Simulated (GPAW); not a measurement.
# AlN (P6_3mc) in GPAW: a series of runs

The runs below take AlN through band structure, with PBE, LDA, optPBE-vdW.

Everything below comes from runs of GPAW 26.7.0. Logs are shortened: lines on timing, memory, paths and dates and some standing lists are left out, and cuts for length are marked. The log counts tension as positive stress, the text compression.

**Experimental background.**

From “Structural and optical properties of self-assembled AlN nanowires grown on SiO2/Si substrates by molecular beam epitaxy”, 2024, arxiv:2402.00216, for a bulk crystal of AlN at 0 K: band gap 6.0343 eV (an exciton energy, a little under the gap).

“Self-assembly of well-separated AlN nanowires directly on sputtered metallic TiN films”, 2019, arxiv:1910.07391 quotes, for a bulk crystal of AlN at 10 K: band gap 6.034 eV (an exciton energy, a little under the gap).

How close the calculation comes is told below.

## Step 1: The structure

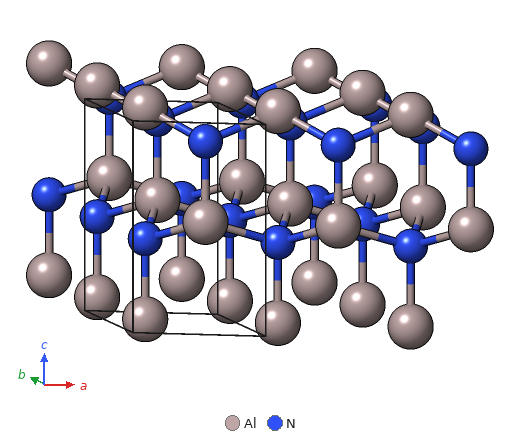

The structure, seen slightly off an axis (aluminium light grey, nitrogen blue).

## Step 2: Band structure, PBE

run.py reads:

```python
from ase.dft.bandgap import bandgap
from ase.io import write
from ase.spacegroup import crystal
from ase.units import GPa
from gpaw import GPAW, PW, setup_paths

setup_paths.insert(0, '.')

# Al 2b
# N 2b
atoms = crystal(['Al', 'N'],
                basis=[[0.6666666667, 0.3333333333, 0.5],
                       [0.6666666667, 0.3333333333, 0.88]],
                spacegroup=186, setting=1,  # P6_3mc
                cellpar=[3.113, 3.113, 4.981, 90.0, 90.0, 120.0],
                primitive_cell=True)

calc = GPAW(mode=PW(1100),
            xc='PBE',
            kpts={'size': (7, 7, 4), 'gamma': True},
            occupations={'name': 'fermi-dirac', 'width': 0.05},
            setups='sg15',
            nbands=-10,
            convergence={'density': 1e-05, 'energy': 1e-05},
            maxiter=150,
            txt='gpaw.txt')
atoms.calc = calc
energy = atoms.get_potential_energy()
forces = atoms.get_forces()
stress = atoms.get_stress()
calc.write('gs.gpw')
write('result.traj', atoms)
print(f'Energy: {energy:.6f} eV')
print('Forces (eV/A):')
print(forces.round(4))
print('Stress (GPa):', (stress / GPa).round(3))
print('Fermi level:', round(calc.get_fermi_level(), 4), 'eV')
print(f'Gap: {bandgap(calc)[0]:.4f} eV, direct: {bandgap(calc, direct=True)[0]:.4f} eV')

path = atoms.cell.bandpath('GMKGALHA,LM,KH', npoints=80, eps=1e-4)
bs_calc = calc.fixed_density(kpts=path, symmetry='off', nbands=-20,
                             convergence={'bands': 'CBM+6.0', 'eigenstates': 1e-6}, txt='bands.txt')
bs = bs_calc.band_structure()
bs.write('bs.json')
print(f'Gap on the path: {bandgap(bs_calc)[0]:.4f} eV')
```

Potentials or basis: SG15 ONCV 1.2, pw.

Launch:

```bash
$ OMP_NUM_THREADS=1 python run.py
```

gpaw.txt:

```text
__  _  _
 | _ |_)|_||  |
 |__||  | ||/\| - 26.7.0

Input parameters:
  mode=PW(ecut=1100.0),
  convergence={'density': 1e-05, 'energy': 1e-05},
  kpts=MonkhorstPack(size=(7, 7, 4), gamma=True),
  maxiter=150,
  nbands=-10,
  occupations=Occupations(name='fermi-dirac', width=0.05),
  setups={'default': 'sg15'},
  xc=XC(name='PBE')

Diagonalizing LCAO Hamiltonian
Converting LCAO to pw mode

           N

           Al
        N

        Al

Atoms  # Å, Bohr magnetons
|   | symbol |         x |        y |        z |    initial magnetic moments |
|---|--------|-----------|----------|----------|-----------------------------|
| 0 |     Al |  1.556500 | 0.898646 | 2.490500 | ( 0.0000,  0.0000,  0.0000) |
| 1 |     Al | -0.000000 | 1.797291 | 0.000000 | ( 0.0000,  0.0000,  0.0000) |
| 2 |      N |  1.556500 | 0.898646 | 4.383280 | ( 0.0000,  0.0000,  0.0000) |
| 3 |      N | -0.000000 | 1.797291 | 1.892780 | ( 0.0000,  0.0000,  0.0000) |

Unit cell  # Å
| periodic |         x |        y |        z |  lengths |     angles |
|----------|-----------|----------|----------|----------|------------|
|      yes |  3.113000 | 0.000000 | 0.000000 | 3.113000 |  90.000000 |
|      yes | -1.556500 | 2.695937 | 0.000000 | 3.113000 |  90.000000 |
|      yes |  0.000000 | 0.000000 | 4.981000 | 4.981000 | 120.000000 |

Number of symmetries: 6
Symmetry operations  # r_c * U_cc + t_c -> r_c
|   | kind |            matrix            |
|---|------|------------------------------|
| 0 |  σ   |  1, 1, 0,  0,-1, 0,  0, 0, 1 |
| 1 |  E   |  1, 0, 0,  0, 1, 0,  0, 0, 1 |
| 2 |  C3  |  0, 1, 0, -1,-1, 0,  0, 0, 1 |
| 3 |  σ   |  0,-1, 0, -1, 0, 0,  0, 0, 1 |
| 4 |  σ   | -1, 0, 0,  1, 1, 0,  0, 0, 1 |
| 5 |  C3  | -1,-1, 0,  1, 0, 0,  0, 0, 1 |

BZ-sampling:
  Number of BZ points: 196
  Number of IBZ points: 28

  Monkhorst-Pack size: [7, 7, 4]
  Monkhorst-Pack shift: [0.0, 0.0, 0.125]

K-points  # in reciprocal-cell coordinates
|     |                                coordinates |     weight |
|-----|--------------------------------------------|------------|
|   0 | (  0.00000000,   0.00000000,   0.00000000) | 0.00510204 |
|   1 | (  0.00000000,   0.00000000,   0.25000000) | 0.01020408 |
|   2 | (  0.00000000,   0.00000000,   0.50000000) | 0.00510204 |
|   3 | (  0.14285714,   0.00000000,  -0.25000000) | 0.03061224 |
|   4 | (  0.14285714,   0.00000000,   0.00000000) | 0.03061224 |
|   5 | (  0.14285714,   0.00000000,   0.25000000) | 0.03061224 |
|   6 | (  0.14285714,   0.00000000,   0.50000000) | 0.03061224 |
|   7 | (  0.28571429,  -0.14285714,   0.00000000) | 0.03061224 |
|   8 | (  0.28571429,  -0.14285714,   0.25000000) | 0.06122449 |
|   9 | (  0.28571429,  -0.14285714,   0.50000000) | 0.03061224 |
| ... |                                            |            |
|  27 | (  0.42857143,   0.42857143,   0.50000000) | 0.03061224 |

Plane wave coefficients: 3513
Cutoff: 1100.0 eV

Spin-components: 1 (collinear spins)
Bands:           26
Projectors:      16
Spin-degeneracy: 2
Datatype:        complex128

Parallelization:
  kpt:    1
  domain: 1
  band:   1

Density:
  Valence electrons: 32.0
  Components: 1
  Grid points: [24 24 40]
  Charge: 0.0  # |e|

Potential:
  Grid points: [24 24 40]

species:
  Norm-conserving UPF setup:
    Element:   Al
    Z:         13
    Valence: 11.0
  Projectors:
    l=0 rcut=2.45
    l=0 rcut=2.45
    l=1 rcut=2.45
    l=1 rcut=2.45
  No states stored on this setup
  Local potential cutoff: 2.5
  Comp charge cutoff:     2.5
  File: ./Al_ONCV_PBE-1.2.upf

    LCAO basis set for Al:
      Name: atompaw.sz
      This basis set was not loaded from a file
      Number of radial functions: 4
      Number of spherical harmonics: 8
        l=0, rc=8.9500 Bohr: 2s e=-3.952 f=2.000
        l=0, rc=8.9500 Bohr: 3s e=-0.286 f=2.000
        l=1, rc=8.9500 Bohr: 2p e=-2.532 f=6.000
        l=1, rc=8.9500 Bohr: 3p e=-0.096 f=1.000
      Number of RI-basis functions 0

  Norm-conserving UPF setup:
    Element:    N
    Z:          7
    Valence:  5.0
  Projectors:
    l=0 rcut=1.63
    l=0 rcut=1.63
    l=1 rcut=1.63
    l=1 rcut=1.63
  No states stored on this setup
  Local potential cutoff: 1.44
  Comp charge cutoff:     1.44
  File: ./N_ONCV_PBE-1.2.upf

    LCAO basis set for N:
      Name: atompaw.sz
      This basis set was not loaded from a file
      Number of radial functions: 2
      Number of spherical harmonics: 4
        l=0, rc=8.9500 Bohr: 2s e=-0.683 f=2.000
        l=1, rc=8.9500 Bohr: 2p e=-0.263 f=3.000
      Number of RI-basis functions 0

Reference energy: 0.000000  # eV

eigensolver:
  PPCG
  Converge bands: occupied
  niter=2

density mixing:
  MSR1-Mixer
  Pratt-step length: 0.05
  Maximum mixing coefficient: 0.75
  Old densities: 10
  SVD Regularization: 0.005
  Good broyden scale: 1.0
  Trust region scale: 1.0
  Backstep threshold: 4.0
  History deletion threshold: 6.0
  Fourier metric: weight=20.0, sigma=0.015

occupation numbers:
  Fermi-Dirac:
    width: 0.0500  # eV

poisson solver:
  ecut: 8800.0  # eV

xc functional:
  name: PBE with 2 nearest neighbor stencil

convergence criteria:
- Maximum integral of absolute [dens]ity change: 1e-05 electrons / valence electron
- Maximum [total energy] change in last 3 cyles: 1e-05 eV / valence electron
- Maximum integral of absolute [eigenst]ate change: 4e-08 eV^2 / valence electron
maximum number of iterations: 150

SCF iterations
|iter     | |      energy | eigst |  dens |
|---------|-|-------------|-------|-------|
|iter:   1| |-4319.149612 | +0.02 |       |
|iter:   2| |-4317.798359 | -1.60 | -0.81 |
|iter:   3| |-4313.646101 | -0.46 | -0.86 |
|iter:   4| |-4313.646503 | -2.48 | -1.52 |
|iter:   5| |-4313.648885 | -3.50 | -1.81 |
|iter:   6| |-4313.648960 | -5.46 | -3.13 |
|iter:   7| |-4313.648977c| -6.57 | -3.50 |
|iter:   8| |-4313.648977c| -7.79c| -4.69 |
|iter:   9| |-4313.648977c| -8.11c| -4.95 |
|iter:  10| |-4313.648977c| -8.57c| -5.36c|

Converged in 10 steps
Energy contributions relative to reference atoms: (reference = 0.000000)

Energy contributions:
  Kinetic:        1146.104778
  Coulomb:       -4345.783461
  Zero:           -543.073678
  External:          0.000000
  Xc:             -570.896616
  Entropy:          -0.000000
  Spinorbit:         0.000000
  ----------------------------
  Free energy:   -4313.648977
  Extrapolated:  -4313.648977

dipole moment: (0.000001, -0.000000, -25.784114)  # |e|*Ang

Fermi level: 6.837
Eigenvalues  # (at kpt = [0.000, 0.000, 0.000])
| band index |      eig [eV] | occ [0-2] |
|------------|---------------|-----------|
|          0 |       -95.034 |     2.000 |
|        ... |               |           |
|          8 |        -9.567 |     2.000 |
|          9 |        -7.406 |     2.000 |
|         10 |        -0.407 |     2.000 |
|         11 |         4.737 |     2.000 |
|         12 |         4.737 |     2.000 |
|         13 |         5.393 |     2.000 |
[... 8 lines left out ...]
|         22 |        18.771 |     0.000 |
|         23 |        18.771 |     0.000 |
|        ... |               |           |
|         25 |        20.421 |     0.000 |

Gap: 4.231 eV
Transition (v -> c):
  (s=0, k=0, n=15, [0.00, 0.00, 0.00]) -> (s=0, k=0, n=16, [0.00, 0.00, 0.00])
No difference between direct/indirect transitions

Forces  # eV/Ang
|        x |        y |        z |
|----------|----------|----------|
|  0.00000 | -0.00000 | -0.12489 |  # Al   0
|  0.00000 |  0.00000 | -0.12498 |  # Al   1
| -0.00000 |  0.00000 |  0.12773 |  # N    2
|  0.00000 | -0.00000 |  0.12780 |  # N    3

Stress tensor  # eV/Ang^3
|         x |         y |         z |
|-----------|-----------|-----------|
| -0.015950 |  0.000000 | -0.000000 |
|  0.000000 | -0.015950 |  0.000000 |
| -0.000000 |  0.000000 | -0.026065 |

# Writing to gs.gpw (mode='')
```

stdout:

```text
Energy: -4313.648977 eV
Forces (eV/A):
[[ 0.     -0.     -0.1249]
 [ 0.      0.     -0.125 ]
 [-0.      0.      0.1277]
 [ 0.     -0.      0.1278]]
Stress (GPa): [-2.556 -2.556 -4.176  0.    -0.     0.   ]
Fermi level: 6.8372 eV
Gap: 4.2313 eV, direct: 4.2313 eV
Gap on the path: 4.2313 eV
```

Run time: 2.3 min. Hardware: 1 thread of Arm Neoverse V1, shared host; peak memory 0.47 GiB.

What came out:

```yaml
Free_energy: -4313.6490 eV
Pressure: 3.1 GPa
Largest_force: 0.128 eV/Å
Band_gap_on_the_k_mesh: 4.23 eV, direct
Band_gap_along_the_path: 4.23 eV, direct
```

Forces on the atoms (eV/Å):
```
Al   0.000  0.000 -0.125
Al   0.000  0.000 -0.125
N    0.000  0.000  0.128
N    0.000  0.000  0.128
```

Levels at the corners of the path, in eV from the valence-band top:
| point | band 12 | band 13 | band 14 | band 15 | band 16 | band 17 | band 18 | band 19 | band 20 |
| --- | --- | --- | --- | --- | --- | --- | --- | --- | --- |
| Γ | -0.83 | -0.83 | -0.18 | -0.18 | 0.00 | 4.23 | 6.68 | 10.59 | 11.20 |
| M | -4.13 | -3.34 | -2.07 | -1.77 | -0.66 | 5.84 | 5.86 | 8.22 | 10.32 |
| K | -3.76 | -3.76 | -2.42 | -2.38 | -2.38 | 5.09 | 8.40 | 9.72 | 9.72 |
| Γ | -0.83 | -0.83 | -0.18 | -0.18 | 0.00 | 4.23 | 6.68 | 10.59 | 11.20 |
| A | -3.31 | -0.51 | -0.51 | -0.51 | -0.51 | 6.47 | 6.47 | 10.35 | 10.35 |
| L | -5.57 | -1.44 | -1.44 | -1.35 | -1.35 | 5.34 | 5.34 | 9.34 | 9.34 |
| H | -4.82 | -3.83 | -3.83 | -0.79 | -0.79 | 7.46 | 7.46 | 7.89 | 7.89 |
| A | -3.31 | -0.51 | -0.51 | -0.51 | -0.51 | 6.47 | 6.47 | 10.35 | 10.35 |
| L | -5.57 | -1.44 | -1.44 | -1.35 | -1.35 | 5.34 | 5.34 | 9.34 | 9.34 |
| M | -4.13 | -3.34 | -2.07 | -1.77 | -0.66 | 5.84 | 5.86 | 8.22 | 10.32 |
| K | -3.76 | -3.76 | -2.42 | -2.38 | -2.38 | 5.09 | 8.40 | 9.72 | 9.72 |
| H | -4.82 | -3.83 | -3.83 | -0.79 | -0.79 | 7.46 | 7.46 | 7.89 | 7.89 |

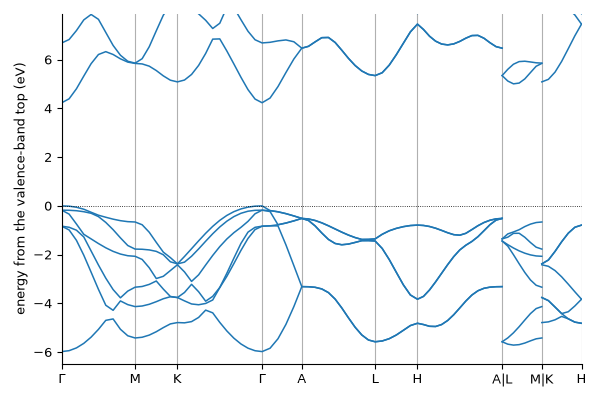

Bands along the path. Deeper bands lie below the picture.

(Part 1 of 2 ends here.)
